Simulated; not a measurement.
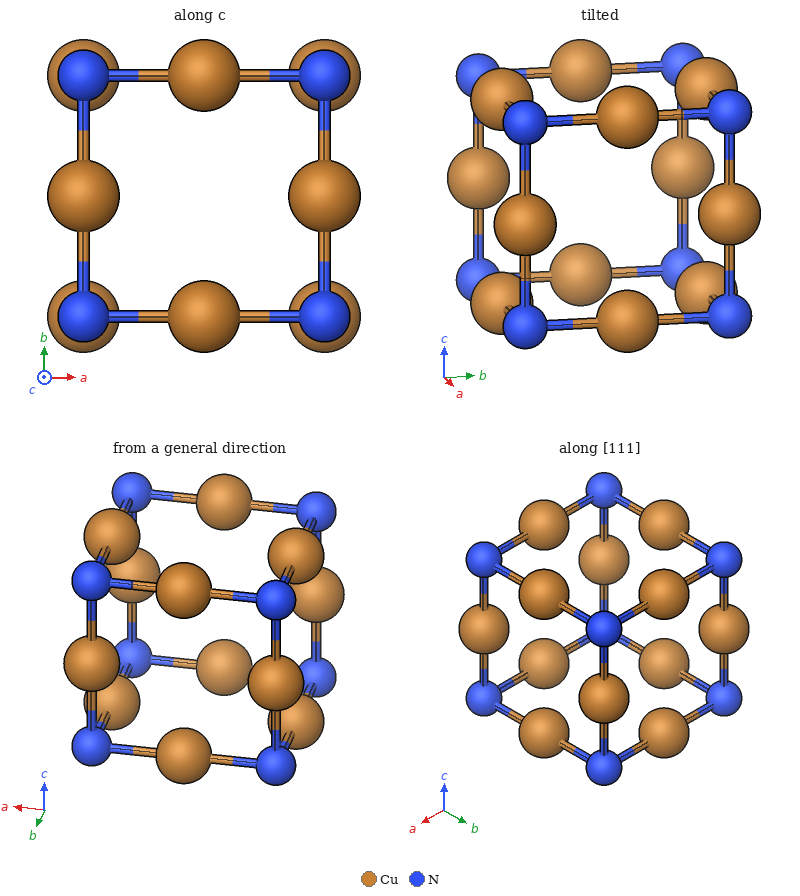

A ball-and-stick rendering, viewed along the c axis, slightly off an axis, from a general direction and along [111]. The edges of the conventional unit cell are marked.

The box has a = 3.72 Å, b = 3.72 Å, c = 3.72 Å, α = 90.00°, β = 90.00°, γ = 90.00°.

A stick is drawn for Cu–N up to 2.34 Å (cut-off distances).

Formula?

Cu3N. The cell holds 3 Cu, 1 N, counting shared atoms by their share.

What space-group symmetry does the structure have?

Pm-3m (No. 221), with Cu on 3d and N on 1a.

Which known structure type is this?

ReO₃ type.

What is the coordination of Cu?

Each Cu has two N in a linear arrangement at about 1.9 Å. Some metal-metal contacts may not be counted.

What extended units do the bonds make?

The bonds build a three-dimensional framework.

The model was built from a structure as deposited in the Crystallography Open Database. The final geometry of a relaxation with DFT, LDA, plane waves, PAW is shown.

Run time: the LDA relaxation behind this (4 atoms in its input) needed 6.7 s on 4 threads of Intel Xeon Platinum 8259CL (Skylake/Cascade Lake), with a peak memory of 0.4 GiB. The host was shared with other jobs. The program was a development build.
